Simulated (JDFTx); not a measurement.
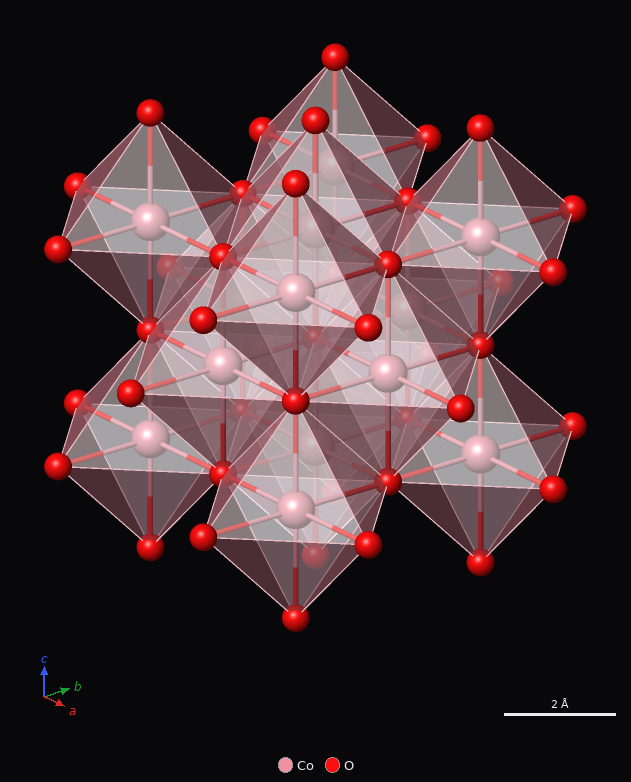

Fig. 1: The input geometry (polyhedral view of the cell 4 times as large as that of the calculation, set on its symmetry axes, seen at an oblique angle; polyhedra are completed across the faces of the cell). An atom can appear more than once, as a periodic image.

**Geometry relaxation of CoO (part 1 of 2)**

The run: geometry relaxation of CoO (2 atoms in the cell). Method and program: Kohn-Sham DFT of a periodic cell, PBE, PseudoDojo-SR-PBE-0.5-standard, no spin polarisation (JDFTx 1.7.0 (patched build)).

The structure derives from an entry of the Crystallography Open Database.

### Log
```
*************** JDFTx 1.7.0 (patched build) ***************

Input parsed successfully to the following command list (including defaults):
[... the input with its defaults ...]

---------- Setting up symmetries ----------

Found 48 point-group symmetries of the bravais lattice
Found 48 space-group symmetries with basis
Applied RMS atom displacement 0 bohrs to make symmetries exact.

---------- Initializing the Grid ----------
R =
[            0      4.02795      4.02795  ]
[      4.02795            0      4.02795  ]
[      4.02795      4.02795            0  ]
unit cell volume = 130.702
G =
[  -0.779948   0.779948   0.779948  ]
[   0.779948  -0.779948   0.779948  ]
[   0.779948   0.779948  -0.779948  ]
Minimum fftbox size, Smin = [  52  52  52  ]
Chosen fftbox size, S = [  54  54  54  ]

---------- Initializing tighter grid for wavefunction operations ----------
R =
[            0      4.02795      4.02795  ]
[      4.02795            0      4.02795  ]
[      4.02795      4.02795            0  ]
unit cell volume = 130.702
G =
[  -0.779948   0.779948   0.779948  ]
[   0.779948  -0.779948   0.779948  ]
[   0.779948   0.779948  -0.779948  ]
Minimum fftbox size, Smin = [  36  36  36  ]
Chosen fftbox size, S = [  36  36  36  ]

---------- Exchange Correlation functional ----------
Initalized PBE GGA exchange.
Initalized PBE GGA correlation.

---------- Setting up pseudopotentials ----------
Width of ionic core gaussian charges (only for fluid interactions / plotting) set to 0

Reading pseudopotential file 'pseudo/Co.upf':
  'Co' pseudopotential, 'PBE' functional
  Generated using ONCVPSP code by D. R. Hamann
  17 valence electrons, 4 orbitals, 6 projectors, 1001 radial grid points, with lMax = 2
    3S    l: 0   occupation:  2.0   eigenvalue: -3.763303
    3P    l: 1   occupation:  6.0   eigenvalue: -2.412101
    3D    l: 2   occupation:  7.0   eigenvalue: -0.301498
    4S    l: 0   occupation:  2.0   eigenvalue: -0.201022
  Core radius for overlap checks: 1.60 bohrs.

Reading pseudopotential file 'pseudo/O.upf':
  'O' pseudopotential, 'PBE' functional
  Generated using ONCVPSP code by D. R. Hamann
  6 valence electrons, 2 orbitals, 5 projectors, 936 radial grid points, with lMax = 2
    2S    l: 0   occupation:  2.0   eigenvalue: -0.880572
    2P    l: 1   occupation:  4.0   eigenvalue: -0.331869
  Core radius for overlap checks: 1.39 bohrs.

Initialized 2 species with 2 total atoms.

Folded 1 k-points by 7x7x7 to 343 k-points.

---------- Setting up k-points, bands, fillings ----------
Reduced to 20 k-points under symmetry.
Computing the number of bands and number of electrons
Calculating initial fillings.
nElectrons:  23.000000   nBands: 18   nStates: 20

----- Setting up reduced wavefunction bases (one per k-point) -----
average nbasis = 2076.102 , ideal nbasis = 2076.053

---------- Setting up ewald sum ----------
Optimum gaussian width for ewald sums = 1.829426 bohr.
Real space sum over 1331 unit cells with max indices [  5  5  5  ]
Reciprocal space sum over 2197 terms with max indices [  6  6  6  ]

---------- Allocating electronic variables ----------
Initializing wave functions:  linear combination of atomic orbitals
Note: number of bands (18) exceeds available atomic orbitals (14)
Co pseudo-atom occupations:   s ( 2 0 )  p ( 6 )  d ( 9 )
O pseudo-atom occupations:   s ( 2 )  p ( 4 )
	FillingsUpdate:  mu: +0.708208510  nElectrons: 23.000000
LCAOMinimize: Iter:   0  F: -151.1689915040489609  |grad|_K:  8.799e-02  alpha:  1.000e+00
	FillingsUpdate:  mu: +1.137932647  nElectrons: 23.000000
LCAOMinimize: Iter:   1  F: -153.3213756289889886  |grad|_K:  4.229e-02  alpha:  4.771e-01  linmin:  1.806e-01  cgtest: -1.779e+00
LCAOMinimize: 	Wrong curvature in test step, increasing alphaT to 1.431204e+00.
[... 39 lines of inner loops ...]
	FillingsUpdate:  mu: +0.538149350  nElectrons: 23.000000
LCAOMinimize: Iter:  15  F: -158.4144910047579629  |grad|_K:  6.578e-08  alpha:  4.810e-01  linmin: -3.525e-02  cgtest:  7.904e-02
LCAOMinimize: Encountered beta<0, resetting CG.
LCAOMinimize: Converged (|Delta F|<1.000000e-06 for 2 iters).

--------- Lattice Minimization ---------

-------- Electronic minimization -----------
Will mix electronic density at each iteration.
	FillingsUpdate:  mu: +0.538149350  nElectrons: 23.000000
	FillingsUpdate:  mu: +0.536479797  nElectrons: 23.000000
SCF: Cycle:  0   F: -158.436018378392248   dF: -2.153e-02   |Residual|: 1.310e-01   |deigs|: 7.489e-02
	FillingsUpdate:  mu: +0.500925801  nElectrons: 23.000000
SCF: Cycle:  1   F: -158.441666754867697   dF: -5.648e-03   |Residual|: 5.368e-02   |deigs|: 3.166e-02
	FillingsUpdate:  mu: +0.512768365  nElectrons: 23.000000
SCF: Cycle:  2   F: -158.444084823010115   dF: -2.418e-03   |Residual|: 4.114e-02   |deigs|: 1.115e-02
	FillingsUpdate:  mu: +0.507595120  nElectrons: 23.000000
SCF: Cycle:  3   F: -158.446612077363170   dF: -2.527e-03   |Residual|: 5.190e-03   |deigs|: 4.811e-03
	FillingsUpdate:  mu: +0.507857257  nElectrons: 23.000000
SCF: Cycle:  4   F: -158.446620341630819   dF: -8.264e-06   |Residual|: 1.570e-03   |deigs|: 4.688e-04
	FillingsUpdate:  mu: +0.508035934  nElectrons: 23.000000
SCF: Cycle:  5   F: -158.446622482502960   dF: -2.141e-06   |Residual|: 4.152e-04   |deigs|: 1.669e-04
	FillingsUpdate:  mu: +0.508024016  nElectrons: 23.000000
SCF: Cycle:  6   F: -158.446622644214557   dF: -1.617e-07   |Residual|: 1.332e-04   |deigs|: 3.541e-05
	FillingsUpdate:  mu: +0.508043142  nElectrons: 23.000000
SCF: Cycle:  7   F: -158.446622679141768   dF: -3.493e-08   |Residual|: 5.920e-05   |deigs|: 1.607e-05
	FillingsUpdate:  mu: +0.508054959  nElectrons: 23.000000
SCF: Cycle:  8   F: -158.446622686595845   dF: -7.454e-09   |Residual|: 9.562e-06   |deigs|: 1.073e-05
	FillingsUpdate:  mu: +0.508051543  nElectrons: 23.000000
SCF: Cycle:  9   F: -158.446622687644151   dF: -1.048e-09   |Residual|: 1.432e-05   |deigs|: 3.314e-06
	FillingsUpdate:  mu: +0.508053693  nElectrons: 23.000000
SCF: Cycle: 10   F: -158.446622688136188   dF: -4.920e-10   |Residual|: 4.820e-06   |deigs|: 2.184e-06
	FillingsUpdate:  mu: +0.508054819  nElectrons: 23.000000
SCF: Cycle: 11   F: -158.446622688211761   dF: -7.557e-11   |Residual|: 2.471e-06   |deigs|: 1.165e-06
SCF: Converged (|Delta E|<1.000000e-09 for 2 iters).

Setting wave functions to eigenvectors of Hamiltonian
# Lattice vectors:
R =
[            0      4.02795      4.02795  ]
[      4.02795            0      4.02795  ]
[      4.02795      4.02795            0  ]
unit cell volume = 130.702

# Strain tensor in Cartesian coordinates:
[            0            0            0  ]
[            0            0            0  ]
[            0            0            0  ]

# Stress tensor in Cartesian coordinates [Eh/a0^3]:
[  0.000674216            0            0  ]
[            0  0.000674216            0  ]
[            0            0  0.000674216  ]

# Ionic positions in cartesian coordinates:
ion Co   0.000000000000000   0.000000000000000   0.000000000000000 1
ion O   4.027951234600000   4.027951234600000   4.027951234600000 1

# Forces in Cartesian coordinates:
force Co  -0.000000000000000   0.000000000000000   0.000000000000000 1
force O  -0.000000000000000  -0.000000000000000   0.000000000000000 1

# Energy components:
   Eewald =     -106.2814308603418851
       EH =       45.8860550732828827
     Eloc =     -134.4700036014864963
      Enl =      -21.6274177558806784
      Exc =      -32.1535940377695653
 Exc_core =       11.0641215087940914
       KE =       79.1370757481457048
-------------------------------------
     Etot =     -158.4451939252559782
       TS =        0.0014287629557756
-------------------------------------
        F =     -158.4466226882117610

LatticeMinimize: Iter:   0  F: -158.446622688211761  |grad|_K:  3.008e-02

#--- Lowdin population analysis ---
# oxidation-state Co +0.921
# oxidation-state O -0.823

-------- Electronic minimization -----------
Will mix electronic density at each iteration.
	FillingsUpdate:  mu: +0.508054819  nElectrons: 23.000000
	FillingsUpdate:  mu: +0.516036818  nElectrons: 23.000000
SCF: Cycle:  0   F: -158.447412678838759   dF: +6.311e-05   |Residual|: 7.840e-03   |deigs|: 1.281e-05
	FillingsUpdate:  mu: +0.514598610  nElectrons: 23.000000
SCF: Cycle:  1   F: -158.447391092283681   dF: +2.159e-05   |Residual|: 7.986e-03   |deigs|: 1.519e-03
	FillingsUpdate:  mu: +0.515772476  nElectrons: 23.000000
SCF: Cycle:  2   F: -158.447494124291666   dF: -1.030e-04   |Residual|: 8.613e-04   |deigs|: 1.082e-03
	FillingsUpdate:  mu: +0.515763795  nElectrons: 23.000000
SCF: Cycle:  3   F: -158.447494614935550   dF: -4.906e-07   |Residual|: 2.036e-04   |deigs|: 3.542e-05
	FillingsUpdate:  mu: +0.515733104  nElectrons: 23.000000
SCF: Cycle:  4   F: -158.447494673361660   dF: -5.843e-08   |Residual|: 1.143e-04   |deigs|: 2.853e-05
	FillingsUpdate:  mu: +0.515698136  nElectrons: 23.000000
SCF: Cycle:  5   F: -158.447494694065767   dF: -2.070e-08   |Residual|: 3.553e-05   |deigs|: 3.325e-05
	FillingsUpdate:  mu: +0.515708912  nElectrons: 23.000000
SCF: Cycle:  6   F: -158.447494698135586   dF: -4.070e-09   |Residual|: 4.197e-05   |deigs|: 9.958e-06
	FillingsUpdate:  mu: +0.515711404  nElectrons: 23.000000
SCF: Cycle:  7   F: -158.447494697810072   dF: +3.255e-10   |Residual|: 6.766e-05   |deigs|: 2.381e-06
	FillingsUpdate:  mu: +0.515707867  nElectrons: 23.000000
SCF: Cycle:  8   F: -158.447494699095500   dF: -1.285e-09   |Residual|: 4.987e-05   |deigs|: 3.501e-06
	FillingsUpdate:  mu: +0.515704332  nElectrons: 23.000000
SCF: Cycle:  9   F: -158.447494700004114   dF: -9.086e-10   |Residual|: 3.275e-05   |deigs|: 3.293e-06
	FillingsUpdate:  mu: +0.515702746  nElectrons: 23.000000
SCF: Cycle: 10   F: -158.447494700302229   dF: -2.981e-10   |Residual|: 2.489e-05   |deigs|: 1.423e-06
SCF: Converged (|Delta E|<1.000000e-09 for 2 iters).

Setting wave functions to eigenvectors of Hamiltonian
LatticeMinimize: 	Wolfe criterion not satisfied: alpha: 1  (E-E0)/|gdotd0|: -0.964037  gdotd/gdotd0: 0.922555 (taking cubic step)

-------- Electronic minimization -----------
Will mix electronic density at each iteration.
	FillingsUpdate:  mu: +0.515702746  nElectrons: 23.000000
	FillingsUpdate:  mu: +0.531909268  nElectrons: 23.000000
SCF: Cycle:  0   F: -158.448725449972812   dF: +2.296e-04   |Residual|: 1.545e-02   |deigs|: 5.197e-05
	FillingsUpdate:  mu: +0.529140850  nElectrons: 23.000000
SCF: Cycle:  1   F: -158.448666711288951   dF: +5.874e-05   |Residual|: 1.518e-02   |deigs|: 2.933e-03
	FillingsUpdate:  mu: +0.531400478  nElectrons: 23.000000
SCF: Cycle:  2   F: -158.449029679606838   dF: -3.630e-04   |Residual|: 1.836e-03   |deigs|: 2.086e-03
	FillingsUpdate:  mu: +0.531288722  nElectrons: 23.000000
SCF: Cycle:  3   F: -158.449032006726043   dF: -2.327e-06   |Residual|: 4.307e-04   |deigs|: 1.079e-04
	FillingsUpdate:  mu: +0.531258954  nElectrons: 23.000000
SCF: Cycle:  4   F: -158.449032069504995   dF: -6.278e-08   |Residual|: 1.359e-04   |deigs|: 2.878e-05
	FillingsUpdate:  mu: +0.531239521  nElectrons: 23.000000
SCF: Cycle:  5   F: -158.449032088839402   dF: -1.933e-08   |Residual|: 3.381e-05   |deigs|: 2.019e-05
	FillingsUpdate:  mu: +0.531240817  nElectrons: 23.000000
SCF: Cycle:  6   F: -158.449032093136452   dF: -4.297e-09   |Residual|: 1.911e-05   |deigs|: 1.361e-06
	FillingsUpdate:  mu: +0.531236813  nElectrons: 23.000000
SCF: Cycle:  7   F: -158.449032094843432   dF: -1.707e-09   |Residual|: 6.784e-06   |deigs|: 4.070e-06
	FillingsUpdate:  mu: +0.531236702  nElectrons: 23.000000
SCF: Cycle:  8   F: -158.449032095194838   dF: -3.514e-10   |Residual|: 3.321e-06   |deigs|: 2.729e-07
	FillingsUpdate:  mu: +0.531236489  nElectrons: 23.000000
SCF: Cycle:  9   F: -158.449032095322451   dF: -1.276e-10   |Residual|: 3.943e-06   |deigs|: 2.028e-07
SCF: Converged (|Delta E|<1.000000e-09 for 2 iters).

Setting wave functions to eigenvectors of Hamiltonian
# Lattice vectors:
R =
[            0       3.9867       3.9867  ]
[       3.9867            0       3.9867  ]
[       3.9867       3.9867            0  ]
unit cell volume = 126.727

# Strain tensor in Cartesian coordinates:
[   -0.0102413            0            0  ]
[            0   -0.0102413            0  ]
[            0            0   -0.0102413  ]

# Stress tensor in Cartesian coordinates [Eh/a0^3]:
[  0.000533263            0            0  ]
[            0  0.000533263            0  ]
[            0            0  0.000533263  ]

# Ionic positions in cartesian coordinates:
ion Co   0.000000000000000   0.000000000000000   0.000000000000000 1
ion O   3.986699712178920   3.986699712178920   3.986699712178920 1

# Forces in Cartesian coordinates:
force Co   0.000000000000000   0.000000000000000  -0.000000000000000 1
force O  -0.000000000000000   0.000000000000000  -0.000000000000000 1

# Energy components:
   Eewald =     -107.3811552300209797
       EH =       45.2495302002342328
     Eloc =     -132.7612616476107519
      Enl =      -21.6365056634218789
      Exc =      -32.1730678424160459
 Exc_core =       11.0641202238771488
       KE =       79.1906502272754267
-------------------------------------
     Etot =     -158.4476897320828357
       TS =        0.0013423632396088
-------------------------------------
        F =     -158.4490320953224511

LatticeMinimize: Iter:   1  F: -158.449032095322451  |grad|_K:  2.306e-02  alpha:  3.000e+00  linmin: -1.000e+00

#--- Lowdin population analysis ---
# oxidation-state Co +0.918
# oxidation-state O -0.820

-------- Electronic minimization -----------
Will mix electronic density at each iteration.
	FillingsUpdate:  mu: +0.531236489  nElectrons: 23.000000
	FillingsUpdate:  mu: +0.614095442  nElectrons: 23.000000
SCF: Cycle:  0   F: -158.446559843596418   dF: +3.643e-03   |Residual|: 7.035e-02   |deigs|: 1.187e-03
	FillingsUpdate:  mu: +0.602351591  nElectrons: 23.000000
SCF: Cycle:  1   F: -158.447292954077767   dF: -7.331e-04   |Residual|: 5.677e-02   |deigs|: 1.257e-02
	FillingsUpdate:  mu: +0.611406918  nElectrons: 23.000000
SCF: Cycle:  2   F: -158.451999150109145   dF: -4.706e-03   |Residual|: 1.041e-02   |deigs|: 8.482e-03
	FillingsUpdate:  mu: +0.610693761  nElectrons: 23.000000
SCF: Cycle:  3   F: -158.452056437526977   dF: -5.729e-05   |Residual|: 2.393e-03   |deigs|: 6.848e-04
	FillingsUpdate:  mu: +0.610464599  nElectrons: 23.000000
SCF: Cycle:  4   F: -158.452057259929461   dF: -8.224e-07   |Residual|: 1.874e-04   |deigs|: 1.992e-04
	FillingsUpdate:  mu: +0.610476390  nElectrons: 23.000000
SCF: Cycle:  5   F: -158.452057302737302   dF: -4.281e-08   |Residual|: 6.038e-05   |deigs|: 9.856e-06
	FillingsUpdate:  mu: +0.610487221  nElectrons: 23.000000
SCF: Cycle:  6   F: -158.452057316232668   dF: -1.350e-08   |Residual|: 2.099e-05   |deigs|: 8.104e-06
	FillingsUpdate:  mu: +0.610482354  nElectrons: 23.000000
SCF: Cycle:  7   F: -158.452057320333864   dF: -4.101e-09   |Residual|: 5.395e-06   |deigs|: 4.105e-06
	FillingsUpdate:  mu: +0.610481837  nElectrons: 23.000000
SCF: Cycle:  8   F: -158.452057321998666   dF: -1.665e-09   |Residual|: 2.369e-06   |deigs|: 3.914e-07
	FillingsUpdate:  mu: +0.610482673  nElectrons: 23.000000
SCF: Cycle:  9   F: -158.452057322440993   dF: -4.423e-10   |Residual|: 3.205e-06   |deigs|: 6.507e-07
	FillingsUpdate:  mu: +0.610482678  nElectrons: 23.000000
SCF: Cycle: 10   F: -158.452057322660494   dF: -2.195e-10   |Residual|: 4.664e-06   |deigs|: 6.673e-09
SCF: Converged (|Delta E|<1.000000e-09 for 2 iters).

Setting wave functions to eigenvectors of Hamiltonian
# Lattice vectors:
R =
[            0       3.8571       3.8571  ]
[       3.8571            0       3.8571  ]
[       3.8571       3.8571            0  ]
unit cell volume = 114.766

# Strain tensor in Cartesian coordinates:
[   -0.0424164            0            0  ]
[            0   -0.0424164            0  ]
[            0            0   -0.0424164  ]

# Stress tensor in Cartesian coordinates [Eh/a0^3]:
[ -8.52217e-05            0            0  ]
[            0 -8.52217e-05            0  ]
[            0            0 -8.52217e-05  ]

# Ionic positions in cartesian coordinates:
ion Co   0.000000000000000  -0.000000000000000   0.000000000000000 1
ion O   3.857099926242950   3.857099926242950   3.857099926242950 1

# Forces in Cartesian coordinates:
force Co  -0.000000000000000  -0.000000000000000   0.000000000000000 1
force O   0.000000000000000  -0.000000000000000  -0.000000000000000 1
```

Command: `jdftx -c 1 -i CoO.in -o CoO.out`.
